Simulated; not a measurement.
Input file:

```
crystal:
  lattice:
    - [5.2965720514, 0.0, 0.0]
    - [-2.6482860257, 4.5869659495, 0.0]
    - [0.0, 0.0, 4.9391825701]
  atoms:
    - { symbol: Ta, position: [0.66636167, 0.66636167, 0.75361826] }
    - { symbol: Ta, position: [0.0, 0.33363833, 0.75361826] }
    - { symbol: Ta, position: [0.33363833, 0.0, 0.75361826] }
    - { symbol: Ta, position: [0.33363833, 0.33363833, 0.24638174] }
    - { symbol: Ta, position: [0.0, 0.66636167, 0.24638174] }
    - { symbol: Ta, position: [0.66636167, 0.0, 0.24638174] }
    - { symbol: "N", position: [0.66666667, 0.33333333, 0.5] }
    - { symbol: "N", position: [0.33333333, 0.66666667, 0.5] }
    - { symbol: "N", position: [0.0, 0.0, 0.0] }
basis:
  ecutwfc: 420
kpoints:
  mp_grid: { grid: [12, 12, 8] }
hamiltonian:
  xc: pbe
scf:
  occupations: { method: gaussian, width: 0.1 }
output:
  forces: true
  stress: true
  eigenvalues: true
  populations: true
  write_density: true
  write_potential: true
  elf: true
  volumetric_format: npy
```

Launched as:

```sh
dft run input.yaml --threads 2 --pin off --max-ram 5120MiB --backend cpu --events-out ev --progress --plain --runs-dir out
```

Below, planes, directions and counts refer to the conventional cell (a = 5.30 Å, b = 5.30 Å, c = 4.94 Å, α = 90.00°, β = 90.00°, γ = 120.00°).

Space group P-31m; a structure from a database of computed crystals, not necessarily the ambient phase; computed pressure about 3 GPa in this cell; computed without spin polarisation.

These are results of DFT PBE, scalar-relativistic, plane waves, PAW, not measurements.

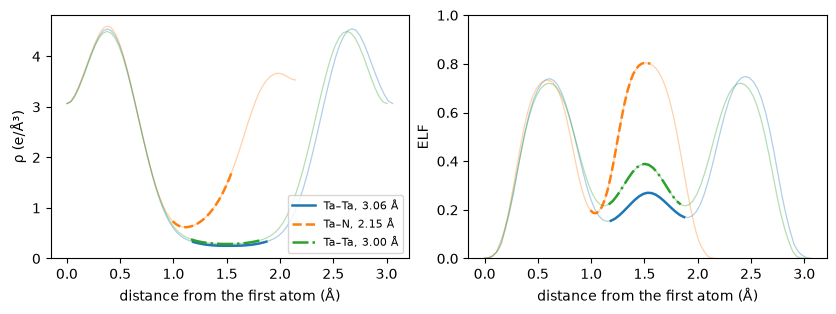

Ta2N. Valence pseudo-density and ELF along straight lines between neighbouring atoms. Thin, pale parts lie inside the atomic spheres.

In a PAW calculation such maps are meaningful between the atoms, not at the nuclei.

> What can be read from the curves?

Ta–Ta (3.06 Å): ρ at the midpoint is about 0.25 e/Å³; the ELF is about 0.25 at the midpoint; no localised pair shows between them.
Ta–N (2.15 Å): ρ at the midpoint is about 0.63 e/Å³; the ELF peaks at about 0.80 in the valence shell of N, 0.6 Å from its nucleus, and drops to about 0.20 between the two atoms: no localised pair shows between them.
Ta–Ta (3.00 Å): the density is about 0.29 e/Å³ at the midpoint; the ELF is about 0.40 at the midpoint.

A run of the PBE single point behind this (9 atoms in its input) took 38 s of wall time on 2 threads of Intel Xeon at 2.7 GHz, with a peak memory of 0.83 GiB. The host was shared, and the program was a development build.
